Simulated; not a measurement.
**PbS: density, localisation and related maps**

Input

```
crystal:
  lattice:
    - [0.0, 2.81675, 2.890875]
    - [2.81675, 0.0, 2.890875]
    - [2.81675, 2.81675, 0.0]
  atoms:
    - { symbol: Pb, position: [0.0, 0.0, 0.0] }
    - { symbol: S, position: [0.5, 0.5, 0.5] }
basis:
  ecutwfc: 500
kpoints:
  mp_grid: { grid: [8, 8, 8] }
hamiltonian:
  xc: r2scan
scf:
  occupations: { method: gaussian, width: 0.05 }
output:
  forces: true
  stress: true
  eigenvalues: true
  write_density: true
  write_potential: true
  elf: true
  volumetric_format: npy
```

Launched as:

```sh
dft run input.yaml --threads 1 --pin off --max-ram 2560MiB --backend cpu --events-out ev --progress --plain --runs-dir out
```

Below, planes, directions and counts refer to the conventional cell (a = 3.98 Å, b = 3.98 Å, c = 5.78 Å, α = 90.00°, β = 90.00°, γ = 90.00°).

Space group I4/mmm; changed on purpose from its base cell (strain -0.050 along x and y, -0.025 along z, atoms carried along); computed pressure about 12 GPa in this cell.

These are results of DFT r2SCAN, scalar-relativistic, plane waves, PAW, not measurements.

In a PAW calculation such maps are meaningful between the atoms, not at the nuclei.

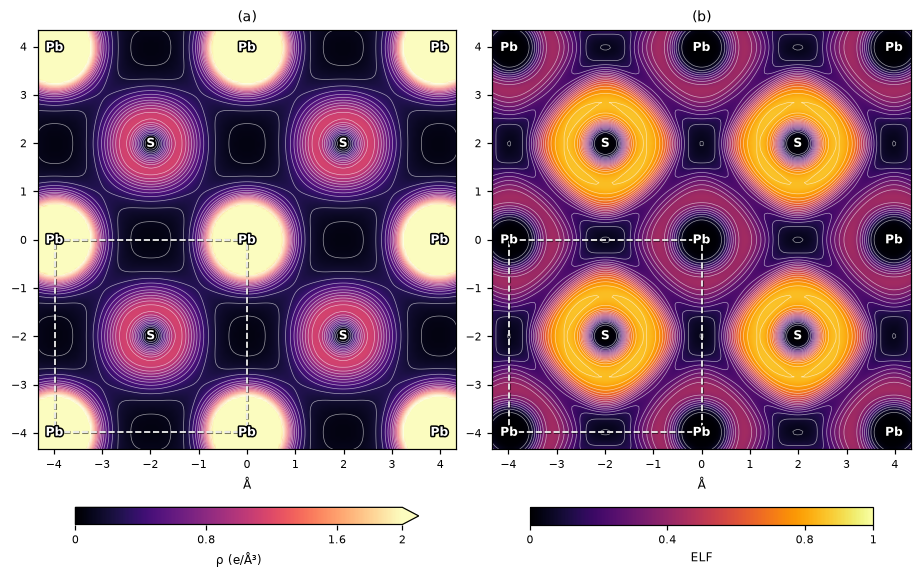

Figure 1. (a) valence pseudo-density; (b) electron localisation function on the (001) plane of the conventional cell.

What does the map show?

The section cuts through Pb and S sites. Pb–S (2.82 Å): ρ is about 0.29 e/Å³ halfway; the ELF peaks at about 0.85 in the valence shell of S, 0.8 Å from its nucleus, and drops to about 0.25 between the two atoms. Between the atoms the lowest density in this plane is 0.07 e/Å³.

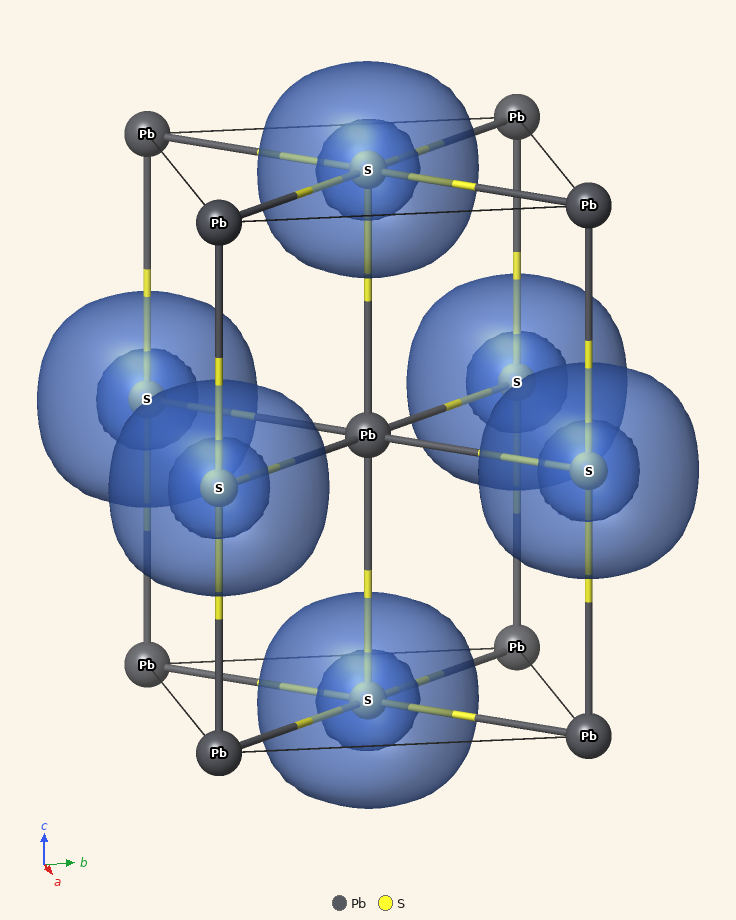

Figure 2. Isosurface of the ELF at 0.7 (blue), seen slightly off an axis. Core shells and regions of very low density are left out. Sticks mark near contacts.

Identify the bonds, lone pairs and shells in this picture.

The surface consists of two regions wrapped around S (the valence shell of each), counted in one cell of 4 atoms. Regions shared between cells count once. Profiles from the grid: Pb–S (2.89 Å): the ELF peaks at about 0.85 in the valence shell of S, 0.8 Å from its nucleus, and drops to about 0.25 between the two atoms.

Timing: the r2SCAN single point behind this (2 atoms in its input) needed 7.3 s of wall time on one thread of Arm Neoverse V1, with a peak memory of 0.44 GiB. The host was shared with other jobs. The program was a development build.
